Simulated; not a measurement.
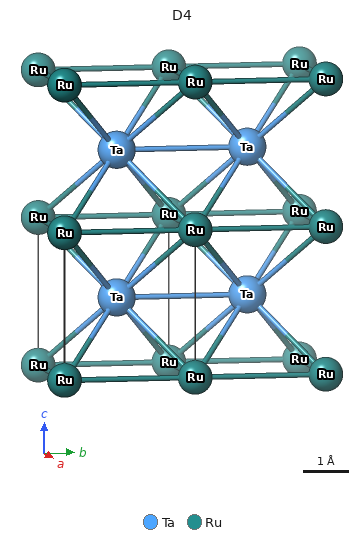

Crystalline TaRu (set up in P4/mmm), relaxed (cell and atoms) with several dispersion corrections. The picture shows the result with D4. Style: ball-and-stick. Shown: the cell of the calculation, repeated 1 × 2 × 2 with one cell outlined, slightly off an axis.

Computed with an electronic-structure code: PBEsol, built-in PAW. Set-up: plane-wave cutoff 420 eV; k-point mesh 9 × 9 × 8; occupations fermi-dirac; smearing width 0.05 eV; no spin polarisation; cell and atoms relaxed; force threshold 0.01 eV/Å.

```csv
dispersion correction,volume (Å³/atom),a (Å),c (Å)
D4,15.361,3.020,3.368
none,?,?,?
D3(BJ),15.103,3.004,3.347
D3(BJ)-ATM,15.194,3.010,3.354
```

Q: Fill in the missing row.

A: With none the volume is the largest of the series, above D4 (15.361). The calculation gives 15.494 Å³/atom (a = 3.028 Å, c = 3.379 Å). In order of volume: D3(BJ) < D3(BJ)-ATM < D4 < none; the spread is 2.6 %.

Time and hardware: 4 timed runs behind this (inputs of 2 atoms) took 7.3 to 8.9 s of wall time each, on 2 threads of AMD EPYC 7R13 (Zen 3). The hosts were shared, and the program was a development build.
